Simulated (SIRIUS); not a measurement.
# Ga (I4/mmm) in SIRIUS: reference runs

Reference runs on Ga: the cell as given.

Program: SIRIUS 7.12.0. These are calculated values, not measurements. Logs are shortened: lines on timing, memory, paths and dates and some standing lists are left out, and cuts for length are marked. The log counts tension as positive stress, the text compression.

### Step 1. The crystal as given

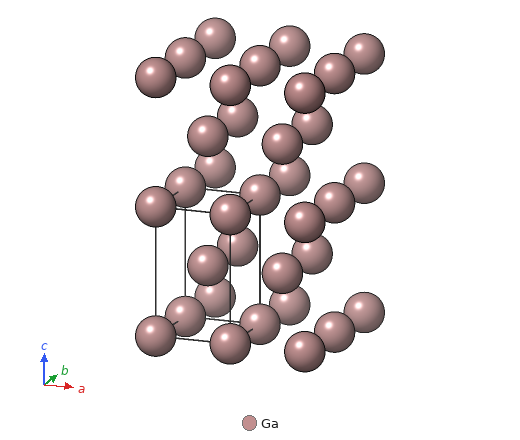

The structure, seen slightly off an axis (gallium pink).

This isn't the form of Ga at room conditions, which is orthorhombic.

### Step 2. Single point, PBEsol

File sirius.json:

```json
{
  "control": {
    "processing_unit": "cpu",
    "verbosity": 2,
    "num_bands_to_print": 13,
    "print_forces": true,
    "print_stress": true
  },
  "parameters": {
    "electronic_structure_method": "pseudopotential",
    "xc_functionals": ["XC_GGA_X_PBE_SOL", "XC_GGA_C_PBE_SOL"],
    "gk_cutoff": 9.0,
    "pw_cutoff": 18.0,
    "ngridk": [13, 13, 13],
    "shiftk": [0, 0, 0],
    "smearing": "fermi_dirac",
    "smearing_width": 0.0018374661,
    "num_bands": 13,
    "num_mag_dims": 0,
    "num_dft_iter": 100,
    "energy_tol": 1e-08,
    "density_tol": 1e-06
  },
  "iterative_solver": {
    "type": "davidson",
    "min_tolerance": 1e-10
  },
  "mixer": {
    "type": "anderson",
    "beta": 0.7,
    "max_history": 8
  },
  "settings": {
    "tol_ne": 1e-10,
    "pseudo_grid_cutoff": 6.5
  },
  "unit_cell": {
    "lattice_vectors": [
      [-2.616134427327, 2.616134427327, 4.367580063692],
      [2.616134427327, -2.616134427327, 4.367580063692],
      [2.616134427327, 2.616134427327, -4.367580063692]
    ],
    "atom_coordinate_units": "lattice",
    "atom_types": ["Ga"],
    "atom_files": {
      "Ga": "Ga.json"
    },
    "atoms": {
      "Ga": [
        [0.0, 0.0, 0.0]
      ]
    }
  }
}
```

Potentials or basis: PseudoDojo 0.4.1 PBEsol standard (scalar relativistic).

The run is started by

```
> upf_to_json Ga.upf
> OMP_NUM_THREADS=1 sirius.scf --input=sirius.json --output=out.json --task=0
```

Log:

```text
[info] SIRIUS version : 7.12.0
[info] number of MPI ranks           : 1
[info] MPI grid                      : 1 1
[info] maximum number of OMP threads : 1
[fft] FFT context for density and potential
[fft] =====================================
[fft]   comm size                             : 1
[fft]   plane wave cutoff                     : 18
[fft]   grid size                             : 36 36 36   total : 46656
[fft]   grid limits                           : -17 18   -17 18   -17 18
[fft]   number of G-vectors within the cutoff : 5887
[fft]   local number of G-vectors             : 5887
[fft]   number of G-shells                    : 893
[fft] FFT context for coarse grid
[fft] =====================================
[fft]   comm size                             : 1
[fft]   plane wave cutoff                     : 18
[fft]   grid size                             : 36 36 36   total : 46656
[fft]   grid limits                           : -17 18   -17 18   -17 18
[fft]   number of G-vectors within the cutoff : 5887
[fft]   local number of G-vectors             : 5887
[fft]   number of G-shells                    : 893
[unit cell] lattice vectors
[unit cell]   a1 :      -2.6161344273      2.6161344273      4.3675800637
[unit cell]   a2 :       2.6161344273     -2.6161344273      4.3675800637
[unit cell]   a3 :       2.6161344273      2.6161344273     -4.3675800637
[unit cell] reciprocal lattice vectors
[unit cell]   b1 :       0.0000000000      1.2008529152      0.7192982402
[unit cell]   b2 :       1.2008529152      0.0000000000      0.7192982402
[unit cell]   b3 :       1.2008529152      1.2008529152      0.0000000000
[unit cell] unit cell volume :       119.56965558 [a.u.^3]
[unit cell] 1/sqrt(omega)    :         0.09145122
[unit cell] MT volume        :         0.00000000 ( 0.00%)
[unit cell] IT volume        :       119.56965558 (100.00%)
[unit cell] number of atom types : 1
[unit cell] type id : 0 symbol : Ga mt_radius :  19.010000 num_atoms : 1
[unit cell] total number of atoms : 1
[unit cell] number of symmetry classes : 1
[unit cell] number of PAW atoms : 0
[unit cell] atom id  type id  class id             position                      vector_field
[unit cell] ------------------------------------------------------------------------------------------
[unit cell]      0        0        0      0.00000   0.00000   0.00000      0.00000   0.00000   0.00000
[unit cell] atom id         position (Cartesian, a.u.)
[unit cell] ---------------------------------------------
[unit cell]      0       0.000000    0.000000    0.000000
[unit cell] class id : 0 atom id : 0
[unit cell] minimum bond length:     5.232269
[unit cell] total number of pseudo wave-functions: 9
[sym] space group number   : 139
[sym] international symbol : I4/mmm
[sym] Hall symbol          : -I 4 2
[sym] space group transformation matrix :
[sym]  -0.5000  0.5000  0.5000
[sym]   0.5000 -0.5000  0.5000
[sym]   0.5000  0.5000 -0.5000
[sym] space group origin shift :
[sym]   0.0000  0.0000  0.0000
[sym] number of space group operations  : 16
[sym] number of magnetic group operations : 16
[sym] metric tensor error: 1.7764e-15
[sym] rotation matrix error: 4.4409e-16
[sym] symmetry operations
[... list of symmetry operations ...]
[atom type] label          : Ga
[atom type] --------------------------------------------------------------------------------
[atom type] symbol         : Ga
[atom type] name           :
[atom type] zn             : 13
[atom type] mass           : 0
[atom type] mt_radius      : 19.01
[atom type] num_mt_points  : 1902
[atom type] grid_origin    : 0
[atom type] grid_name      : external
[atom type] number of core electrons    : 0
[atom type] number of valence electrons : 13
[atom type] total number of radial functions : 6
[atom type] lmax of radial functions         : 2
[... 156 lines left out ...]
[find] | SCF iteration   3 out of 100|
[diagonalize] iterative solver tolerance (occupied, empty): 0.000368892 0.000368892
[diagonalize] average number of iterations: 2.15816
[find] Total energy                   :     -76.35068346 (Ha),    -152.70136692 (Ry)
[find] Free energy (E-TS)             :     -76.35078839 (Ha),    -152.70157678 (Ry)
[find] band gap (eV)                  :       0.00000000
[find] Efermi                         :       0.42610421
[find] iteration : 3, RMS (target) : 3.8476e-04 (1.0000e-06) , energy difference (target) : -7.7868e-06 (1.0000e-08)
[find] | SCF iteration   4 out of 100|
[diagonalize] iterative solver tolerance (occupied, empty): 3.84758e-05 3.84758e-05
[diagonalize] average number of iterations: 4.40816
[find] Total energy                   :     -76.35068416 (Ha),    -152.70136833 (Ry)
[... 36 lines left out ...]
[find] | SCF iteration   9 out of 100|
[diagonalize] iterative solver tolerance (occupied, empty): 1.62181e-07 1.62181e-07
[diagonalize] average number of iterations: 2.32143
[find] Total energy                   :     -76.35068428 (Ha),    -152.70136857 (Ry)
[find] Free energy (E-TS)             :     -76.35078919 (Ha),    -152.70157839 (Ry)
[find] band gap (eV)                  :       0.00000000
[find] Efermi                         :       0.42612080
[find] iteration : 9, RMS (target) : 1.1545e-06 (1.0000e-06) , energy difference (target) : -9.4445e-11 (1.0000e-08)
[find] bands are converged : true
[find] iterative solver converged : false
[find] +------------------------------+
[find] | SCF iteration  10 out of 100|
[find] +------------------------------+
[diagonalize] iterative solver tolerance (occupied, empty): 8.10903e-08 8.10903e-08
[diagonalize] average number of iterations: 1.5
[diagonalize] Lowest band energies
[diagonalize] ik:    0   -0.125753   -0.119291   -0.118101   -0.118101   -0.112546    0.004088    0.893677    0.905313    0.905313    1.021812    1.040871    1.057243    1.057243
[diagonalize] ik:    1   -0.125363   -0.119191   -0.118213   -0.117863   -0.112751    0.009999    0.834647    0.874412    0.900076    0.992014    1.030062    1.072677    1.076441
[diagonalize] ik:    2   -0.124532   -0.119526   -0.117748   -0.117269   -0.113250    0.027879    0.717969    0.832077    0.889999    0.955958    1.006432    1.112144    1.135807
[diagonalize] ik:    3   -0.123933   -0.120660   -0.116757   -0.116028   -0.113624    0.057988    0.600751    0.790441    0.882555    0.920398    0.997904    1.152578    1.202314
[diagonalize] ik:    4   -0.123798   -0.122026   -0.116919   -0.113685   -0.113308    0.100411    0.491039    0.756360    0.880668    0.892166    0.999165    1.120214    1.156046
[diagonalize] ...
[diagonalize] ik:  191   -0.128911   -0.125012   -0.111962   -0.111286   -0.110842    0.240527    0.325302    0.631863    0.645284    0.882823    0.908767    1.472937    1.539329
[diagonalize] ik:  192   -0.129312   -0.125068   -0.111621   -0.111432   -0.110819    0.200610    0.365395    0.638725    0.703268    0.829554    0.899337    1.512121    1.520074
[diagonalize] ik:  193   -0.129533   -0.124976   -0.111584   -0.111584   -0.110965    0.163077    0.409081    0.707064    0.707064    0.816914    0.853606    1.523521    1.523521
[diagonalize] ik:  194   -0.129552   -0.125489   -0.111195   -0.111034   -0.110685    0.266370    0.287936    0.632154    0.696468    0.824504    0.894369    1.578906    1.597920
[diagonalize] ik:  195   -0.130013   -0.125823   -0.110763   -0.110721   -0.110721    0.232136    0.316484    0.693459    0.693459    0.806617    0.844293    1.639608    1.639608
[find] Charges and magnetic moments
[find] --------------------------------------------------------------------------------
[find] total charge          : 13.000000
[find] Energy
[find] --------------------------------------------------------------------------------
[find] valence_eval_sum               :      -0.40101555
[find] <rho|V^{XC}>                   :     -13.41871994
[find] <rho|E^{XC}>                   :     -20.70670689
[find] <mag|B^{XC}>                   :       0.00000000
[find] <rho|V^{H}>                    :      38.33651762
[find] one-electron contribution      :     -25.31881322 (Ha),     -50.63762645 (Ry)
[find] hartree contribution           :      19.16825881
[find] xc contribution                :     -20.70670689
[find] ewald contribution             :     -49.49342428
[find] PAW contribution               :       0.00000000
[find] smearing (-TS)                 :      -0.00010491
[find] SCF correction                 :       0.00000130
[find] Total energy                   :     -76.35068428 (Ha),    -152.70136857 (Ry)
[find] Free energy (E-TS)             :     -76.35078919 (Ha),    -152.70157839 (Ry)
[find] band gap (eV)                  :       0.00000000
[find] Efermi                         :       0.42612086
[find] iteration : 10, RMS (target) : 3.5955e-07 (1.0000e-06) , energy difference (target) : -9.9121e-11 (1.0000e-08)
[find] bands are converged : true
[find] iterative solver converged : false
[find] converged after 11 SCF iterations!
[find] Charges and magnetic moments
[find] --------------------------------------------------------------------------------
[find] total charge          : 13.000000
[find] Energy
[find] --------------------------------------------------------------------------------
[find] valence_eval_sum               :      -0.40101555
[find] <rho|V^{XC}>                   :     -13.41871994
[find] <rho|E^{XC}>                   :     -20.70670689
[find] <mag|B^{XC}>                   :       0.00000000
[find] <rho|V^{H}>                    :      38.33651762
[find] one-electron contribution      :     -25.31881322 (Ha),     -50.63762645 (Ry)
[find] hartree contribution           :      19.16825881
[find] xc contribution                :     -20.70670689
[find] ewald contribution             :     -49.49342428
[find] PAW contribution               :       0.00000000
[find] smearing (-TS)                 :      -0.00010491
[find] SCF correction                 :       0.00000130
[find] Total energy                   :     -76.35068428 (Ha),    -152.70136857 (Ry)
[find] Free energy (E-TS)             :     -76.35078919 (Ha),    -152.70157839 (Ry)
[find] band gap (eV)                  :       0.00000000
[find] Efermi                         :       0.42612086
[ground_state] === stress tensor components [kbar] ===
[ground_state] === stress_kin ===
[ground_state] -102709.356060    0.000000   -0.000000
[ground_state]     0.000000-102709.356060   -0.000000
[ground_state]    -0.000000   -0.000000-102766.110704
[ground_state] === stress_har ===
[ground_state] -16253.763193    0.000000    0.000000
[ground_state]     0.000000-16253.763193   -0.000000
[ground_state]     0.000000   -0.000000-14657.414230
[ground_state] === stress_ewald ===
[ground_state] 39683.109241    0.000000   -0.000000
[ground_state]     0.00000039683.109241   -0.000000
[ground_state]    -0.000000   -0.00000042416.069654
[ground_state] === stress_vloc ===
[ground_state] -6542.769420    0.000000    0.000000
[ground_state]     0.000000-6542.769420   -0.000000
[ground_state]     0.000000   -0.000000-10884.428335
[ground_state] === stress_xc ===
[ground_state] -17608.337606    0.000000    0.000000
[ground_state]     0.000000-17608.337606   -0.000000
[ground_state]     0.000000   -0.000000-17605.542061
[ground_state] === stress_core ===
[ground_state] 29218.618486    0.000000    0.000000
[ground_state]     0.00000029218.618486    0.000000
[ground_state]     0.000000    0.00000029221.824410
[ground_state] === stress_nonloc ===
[ground_state] 74214.112072    0.000000    0.000000
[ground_state]     0.00000074214.112072   -0.000000
[ground_state]     0.000000   -0.00000074279.211669
[ground_state] === stress_us_nl ===
[ground_state] 74214.112072    0.000000    0.000000
[ground_state]     0.00000074214.112072   -0.000000
[ground_state]     0.000000   -0.00000074279.211669
[ground_state] === stress_total ===
[ground_state]     1.613519    0.000000   -0.000000
[ground_state]     0.000000    1.613519   -0.000000
[ground_state]    -0.000000   -0.000000    3.610403
[ground_state] ==== total Forces in Ha/bohr =====
[ground_state] atom:    0, force:       0.0000000      0.0000000      0.0000000
[... 8 lines left out ...]
[ground_state] ==== Ewald forces from ions =====
[ground_state] atom:    0, force:       0.0000000      0.0000000      0.0000000
[~DFT_ground_state] local op. applied: 61943
[~DFT_ground_state] evp. work count: 19717.6
[~DFT_ground_state] number of iterative solver steps: 4658
```

Wall time 27 s (1 thread of AMD EPYC 9R45 (Zen 5), shared host); peak memory 0.46 GiB.

What came out:

* Free energy: -2077.6108 eV
* Pressure: -0.2 GPa
* Band gap on the k mesh: none (metal or under the smearing width)

Stress tensor (GPa, compression positive):
```
-0.16  0.00  0.00
 0.00 -0.16  0.00
 0.00  0.00 -0.36
```

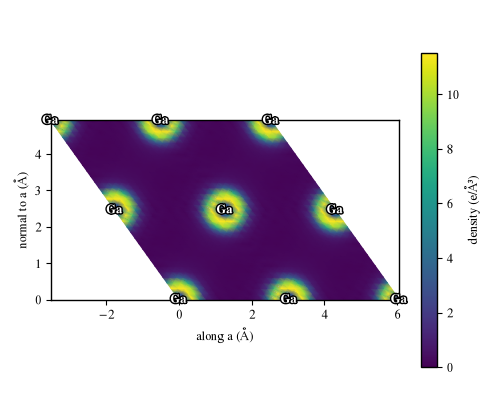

Electron density as the program wrote it (valence pseudo-density with augmentation) in the ac plane at y = 0.000 (fractional), which holds Ga.
